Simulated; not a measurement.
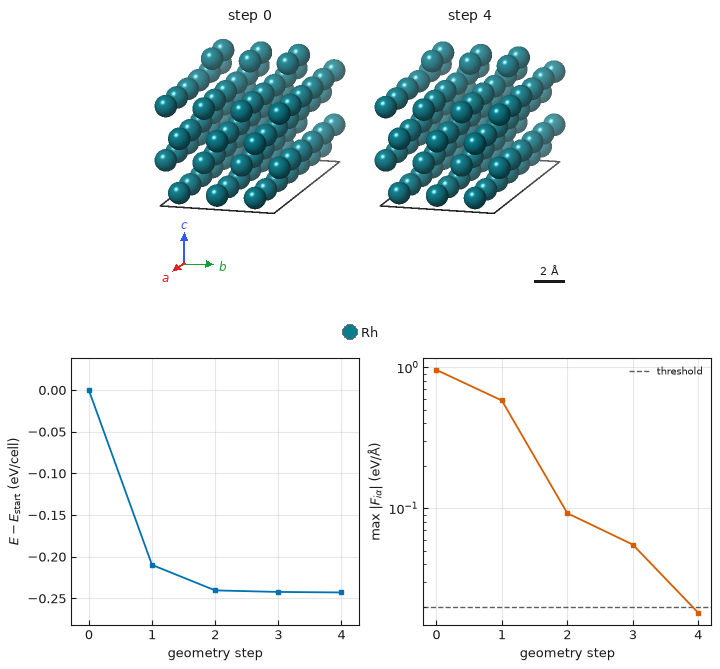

First and last geometry of a constrained relaxation of a slab of composition Rh (cut from the Fm-3m phase), with the history of the run. The picture is a spheres-only view of the 1 × 3 repeat of the cell, outlined in the plane, without the vacuum (origin shifted), seen slightly off an axis.

Case: stripe over 2 of 6 cells, two steps. 12 atoms are held fixed.

Theory: DFT PBE, scalar-relativistic, plane waves, PAW. Set-up: plane-wave cutoff 420 eV; k-point mesh 2 × 12 × 1; occupations gaussian; smearing width 0.1 eV; no spin polarisation; dipole correction; atoms relaxed in a fixed cell; force threshold 0.02 eV/Å; at most 45 steps.

Q: Read the history and describe the run.

A: It converged. After 4 geometry steps the energy has fallen by 0.243 eV per cell of the calculation. Largest force component left free by the constraints: 0.96 eV/Å at the start, 0.018 eV/Å at the end. The largest moves, 0.17 Å, are those of Rh atoms. The cell stays as it was. Some distances before and after: Rh–Rh 2.708 → 2.614 Å, Rh–Rh 2.708 → 2.640 Å, Rh–Rh 2.708 → 2.771 Å, Rh–Rh 2.708 → 2.667 Å. The run took 18 min on 4 threads of Intel(R) Xeon(R) Processor @ 2.50GHz (Skylake/Cascade Lake) (shared host), peak memory 5.2 GiB.
